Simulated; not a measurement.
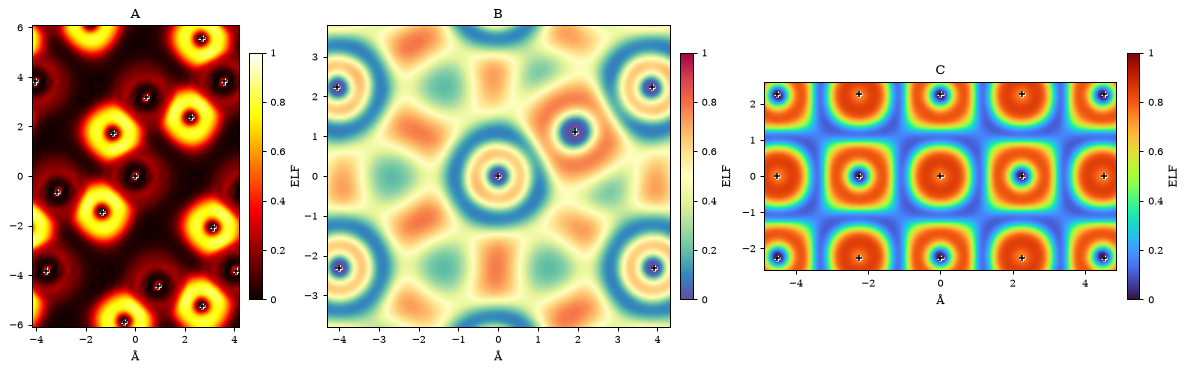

The electron localisation function of 3 systems, each on a plane through atoms (crosses mark nuclei in the plane).

These are results of DFT PBE, scalar-relativistic, plane waves, PAW, not measurements.

System 1: HfN, the (001) plane of the conventional cell. Space group Fm-3m; computed pressure about 5 GPa in this cell; computed without spin polarisation.

System 2: Ti₁₈B (cell with a defect), the (111) plane of the calculation cell. Computed without spin polarisation.

```
Ti B
1.0
     2.28977   -3.96599    5.66435
     2.28977    3.96599    5.66435
    -4.57954    0.00000    5.66435
Ti B
18 1
Cartesian
  0.0340 -0.0684 5.6598
  0.0160 -0.0372 8.4908
  0.0062 -0.0202 11.3355
  -0.0037 -0.0031 14.1800
  2.2679 -3.9379 5.6827
  0.0062 -0.0200 2.8390
  2.4138 -1.2794 7.1817
  2.3092 -1.3867 9.9572
  0.0111 2.5750 7.1075
  -0.0338 2.6527 9.8992
  -2.3156 -1.3083 7.0496
  -2.1705 -1.2711 9.8249
  -2.2440 1.2729 7.1076
  -2.2889 1.3508 9.8993
  2.2824 1.3467 7.0495
  2.1779 1.2393 9.8249
  -0.1070 -2.7349 7.1818
  0.0379 -2.6980 9.9572
  1.1510 -2.0031 5.6711
```

System 3: GaN, the (11̄0) plane of the calculation cell. Space group P6₃mc; a cell that goes back to a database of computed crystals (as listed there, or changed since), not necessarily the ambient phase.

```cif
data_structure
_symmetry_space_group_name_H-M 'P 1'
_symmetry_Int_Tables_number 1
_cell_length_a 7.6527
_cell_length_b 7.6527
_cell_length_c 7.6527
_cell_angle_alpha 78.222
_cell_angle_beta 78.222
_cell_angle_gamma 78.222
_cell_volume 423.29
loop_
_atom_site_label
_atom_site_type_symbol
_atom_site_fract_x
_atom_site_fract_y
_atom_site_fract_z
_atom_site_occupancy
Ga1 Ga 0.94473 0.27807 0.27807 1
Ga2 Ga 0.27807 0.94473 0.27807 1
Ga3 Ga 0.94473 0.61140 0.94473 1
Ga4 Ga 0.61140 0.61140 0.27807 1
Ga5 Ga 0.27807 0.27807 0.94473 1
Ga6 Ga 0.94473 0.94473 0.61140 1
Ga7 Ga 0.61140 0.94473 0.94473 1
Ga8 Ga 0.27807 0.61140 0.61140 1
Ga9 Ga 0.61140 0.27807 0.61140 1
Ga10 Ga 0.88918 0.88918 0.22251 1
Ga11 Ga 0.22251 0.55584 0.22251 1
Ga12 Ga 0.88918 0.22251 0.88918 1
Ga13 Ga 0.55584 0.22251 0.22251 1
Ga14 Ga 0.22251 0.88918 0.88918 1
Ga15 Ga 0.88918 0.55584 0.55584 1
Ga16 Ga 0.55584 0.55584 0.88918 1
Ga17 Ga 0.22251 0.22251 0.55584 1
Ga18 Ga 0.55584 0.88918 0.55584 1
N1 N 0.81916 0.15249 0.15249 1
N2 N 0.15249 0.81916 0.15249 1
N3 N 0.81916 0.48582 0.81916 1
N4 N 0.48582 0.48582 0.15249 1
N5 N 0.15249 0.15249 0.81916 1
N6 N 0.81916 0.81916 0.48582 1
N7 N 0.48582 0.81916 0.81916 1
N8 N 0.15249 0.48582 0.48582 1
N9 N 0.48582 0.15249 0.48582 1
N10 N 0.09693 0.09693 0.43027 1
N11 N 0.43027 0.76360 0.43027 1
N12 N 0.09693 0.43027 0.09693 1
N13 N 0.76360 0.43027 0.43027 1
N14 N 0.43027 0.09693 0.09693 1
N15 N 0.09693 0.76360 0.76360 1
N16 N 0.76360 0.76360 0.09693 1
N17 N 0.43027 0.43027 0.76360 1
N18 N 0.76360 0.09693 0.76360 1
```

Which map belongs to which system?

Panel A is system 3, GaN: the plane holds Ga and N. Ga–N (1.98 Å): the ELF peaks at about 0.85 in the valence shell of N, 0.7 Å from its nucleus, and is about 0.50 at the midpoint. Panel B is system 2, Ti₁₈B: the plane holds Ti and B. Ti–B (2.23 Å): the ELF peaks at about 0.70 in the valence shell of B, 0.8 Å from its nucleus, and is about 0.25 at the midpoint. Panel C is system 1, HfN: the plane holds Hf and N. Hf–N (2.26 Å): the ELF peaks at about 0.80 in the valence shell of N, 0.6 Å from its nucleus, and drops to about 0.15 between the two atoms (no localised pair shows between them).

Wall-clock times: PBE single point (2 runs, 2 to 36 atoms), 6.8 to 7.3 s each on 1 to 4 threads; PBE relaxation (19 atoms), 2.2 min on 4 threads. They ran on Arm Neoverse V1 or Intel Xeon 6975P-C (Granite Rapids). Launch command of the longest: `dft run input.yaml --threads 4 --pin off --max-ram 10240MiB --backend cpu --events-out ev --progress --plain --runs-dir out`. This isn't a like-for-like benchmark. The hosts were shared, so the times are rough. The program was a development build.
